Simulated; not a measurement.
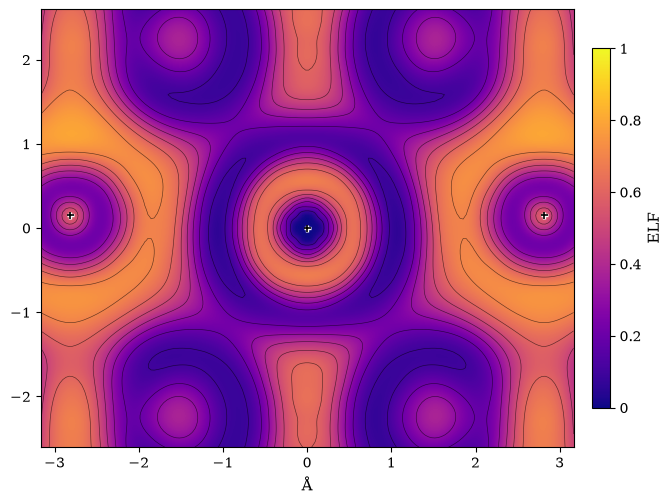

The ELF on a plane through atoms (crosses mark nuclei in the plane).

Level of theory: DFT r2SCAN, scalar-relativistic, plane waves, PAW.

Candidates:
A. LiZn, a = 6.23 Å, b = 6.23 Å, c = 6.23 Å, α = 90.00°, β = 90.00°, γ = 90.00°. Space group Fd-3m; computed pressure about −3 GPa in this cell.
B. Ti₃Si, a = 5.63 Å, b = 5.63 Å, c = 4.50 Å, α = 90.00°, β = 90.00°, γ = 120.00°. Space group P6₃mc; a structure from a database of computed crystals, not necessarily the ambient phase; changed on purpose from its base cell (all Ti atoms moved -0.150 Å, as atom 1 along Cartesian [0 0 1]); not relaxed (largest force 1.3 eV/Å); computed without spin polarisation.

Question: Which candidate gave the map?

Answer: Candidate B: Ti₃Si on the (100) plane of the conventional cell, which holds Ti and Si. Ti–Si (2.82 Å): the ELF peaks at about 0.70 in the valence shell of Si, 1.0 Å from its nucleus, and is about 0.40 at the midpoint.

Of two timed runs behind this (r2SCAN single point; inputs of 4 to 8 atoms), the shorter took 19 s of wall time and the longer 66 s, on 1 to 2 threads of Arm Neoverse V1 or Arm Neoverse V2. The hosts were shared, so the times are rough. The program was a development build.
